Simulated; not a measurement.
System: rocksalt NaCl, space group Fm-3m (No. 225), 2 atoms in the primitive cell, in a cell relaxed beforehand; cubic a = 5.608 Å. Here all lengths are changed by ±0.5 %, and the atoms are carried along without relaxing. Computed with an electronic-structure code: r2SCAN, built-in PAW set, no spin polarisation, no spin-orbit coupling, 8×8×8 k mesh, 500 eV cutoff, fixed occupations.

Unstrained, the conduction levels that are followed lie 5.97 eV (Γ), 7.95 eV (L) and 8.42 eV (X) above the valence top at Γ.

> How will the band edges respond?

For each 1 % of strain: −127 meV at Γ, −55 meV at L and −84 meV at X. Over dlnV = 3 % that gives deformation potentials of −4.2 eV at Γ, −1.8 eV at L and −2.8 eV at X, against the valence top.

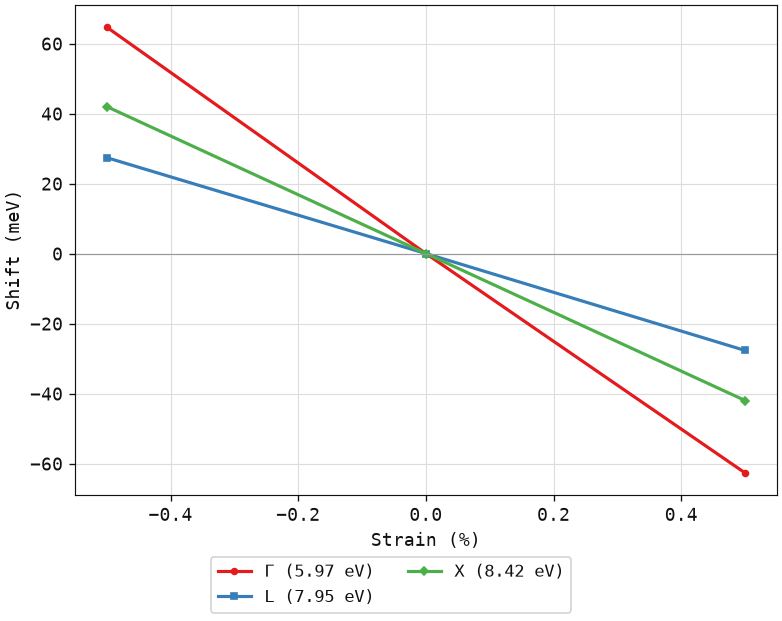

Shifts of the lowest conduction level at the points named, against the centre of the valence top at Γ (unstrained energies in the legend).

The PAW data sets were made with another functional. LDA, GGA and most meta-GGA functionals understate gaps.

Cost: 3 timed runs behind this (inputs of 2 atoms) needed 1.2 to 1.3 s of wall time each, on one thread of AMD EPYC 9R45 (Zen 5). Launch command: `dft run input.yaml --threads 1 --pin off --max-ram 3072MiB --backend cpu --events-out ev --progress --plain --runs-dir out`. The hosts were shared with other jobs. The program was a development build.
